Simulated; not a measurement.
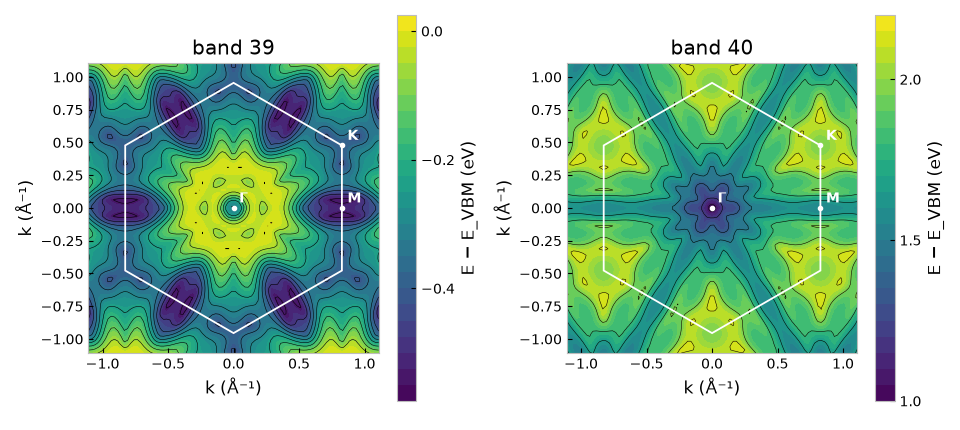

Two bands of one free-standing Bi₂Te₃ layer cut from the bulk crystal (space group of the slab cell P-3m1) over the plane of the sheet: the highest mostly filled and the lowest mostly empty one.

Method: DFT PBE, scalar-relativistic, plane waves, PAW; levels and slopes on a dense k mesh at the converged density. No spin polarisation. The levels come from a k mesh of 54×54×1 points. Unrelaxed database geometry.

**Give both levels and their distance at the named points.**

```
point  lower band (eV)  upper band (eV)  distance (eV)
    Γ            −0.30             1.01           1.31
    K            −0.41             1.96           2.37
    M            −0.52             1.55           2.06
```

**Where are the band edges of the whole zone?**

The valence band has twelve equivalent maxima away from the named points and lines, principal masses 0.34 and 2.89 mₑ; the conduction band has one minimum at Γ, mass 0.094 mₑ in all directions. The gap is indirect, 1.01 eV at this level of theory, which underestimates gaps and can reorder valleys that lie close. Another valley lies within 0.05 eV of an edge.

Spin-orbit coupling, left out here, can change the gap, its kind, the place of the band edges and the masses, since the compound holds Bi and Te.

Cost: the run behind this (5 atoms in its input) took 83 s (wall time) on 2 threads of Intel Xeon Platinum 8488C (Sapphire Rapids), with a peak memory of 2 GiB. The command was `dft run input.yaml --threads 2 --pin off --max-ram 5120MiB --backend cpu --events-out ev --progress --plain --runs-dir out`. The host was shared, so the time is rough. The program was a development build.
